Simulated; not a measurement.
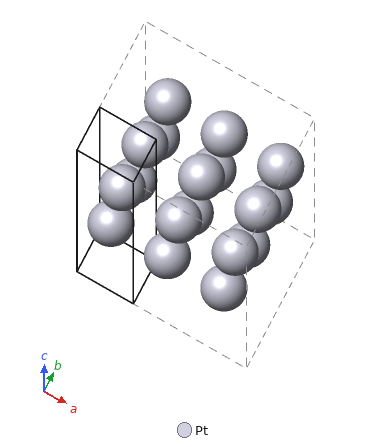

This spheres-only model is shown from a general direction. The structure is repeated 3×3×1 times; solid lines mark one conventional unit cell. Cell: a = 2.623 Å, b = 2.623 Å, c = 4.672 Å, α = 90.00°, β = 90.00°, γ = 120.00°.

In words:

- The element is platinum.
- It is primitive hexagonal, space group P6_3/mmc (No. 194).
- The prototype is hexagonal close-packed (Mg type).
- The cell holds two atoms.
- Pt bonds to twelve Pt in a distorted anticuboctahedral arrangement at about 2.6 to 2.8 Å.

The structure comes from a structure listed in the Materials Project. The cell was then strained or its atoms displaced on purpose. The program was used for an electronic-structure calculation on it.

At this level of theory the run's own cell isn't at rest (compressed, at 37 GPa), so its distances can differ from those at equilibrium, the more so the softer the solid.

The r2SCAN single point behind this (2 atoms in its input) took 22 s (wall time) on one thread of Intel Xeon at 2.5 GHz (Skylake/Cascade Lake), with a peak memory of 0.48 GiB. The host was shared, and the program was a development build.
